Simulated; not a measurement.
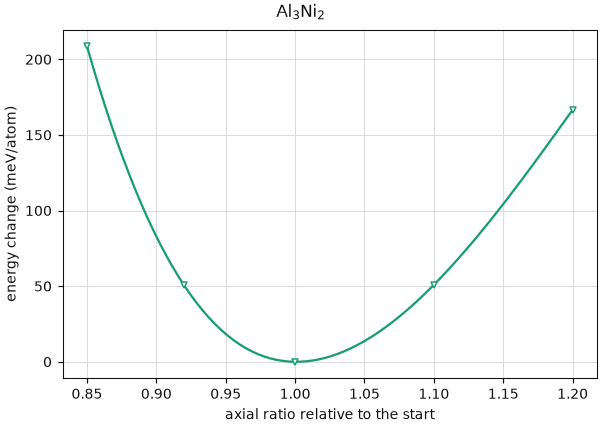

The figure shows the energy change against relative axial ratio for Al₃Ni₂, space group P-3m1 (No. 164).

The given structure:
```
CELL_PARAMETERS angstrom
4.00314 0.00000 0.00000
-2.00157 3.46682 0.00000
0.00000 0.00000 4.85946
ATOMIC_POSITIONS crystal
Al 0.00000 0.00000 0.00000
Al 0.33333 0.66667 0.64778
Al 0.66667 0.33333 0.35222
Ni 0.33333 0.66667 0.14557
Ni 0.66667 0.33333 0.85443
```

Computed with an electronic-structure code: deformation of a crystal at fixed volume, lengths along the axis scaled against those across it, fractional coordinates fixed, by plane-wave density functional theory with PAW datasets, free energies less that of the undisturbed cell, pressure positive in compression; scalar-relativistic. Level: PBEsol, no spin polarisation.

- wave cutoff: 420 eV
- k mesh: 18×18×12
- occupations: Gaussian
- smearing width: 0.15 eV
- k shift: (0, 0, 0) (mesh steps)
- start: relaxed
- path: axial
- axis direction: (0, 0, 1) (Cartesian unit vector)

From this curve and the settings, what does the calculation give for the pressure at the same points?

The pressure goes from 5.406 GPa at relative axial ratio 0.85 to 2.743 GPa at 1.20, not monotonically, with a low of 0.013 GPa at 1.00.

```csv
axial ratio relative to the start,pressure (GPa)
0.85,5.406
0.92,1.627
1.00,0.013
1.10,0.590
1.20,2.743
```

Caveats: no spin polarisation, a magnetic state may lie lower; the atomic fractions, and in a volume scan the shape, are frozen while scaling, which makes layered, chain and framework solids too stiff.

Cost: 5 of the runs behind this (PBEsol single point; inputs of 5 atoms) took 35 to 51 s of wall time each (median 38 s), on one thread of Arm Neoverse V2. Launch command: `dft run input.yaml --threads 1 --pin off --max-ram 2560MiB --backend cpu --events-out ev --progress --plain --runs-dir out`. The hosts were shared with other jobs. The program was a development build.
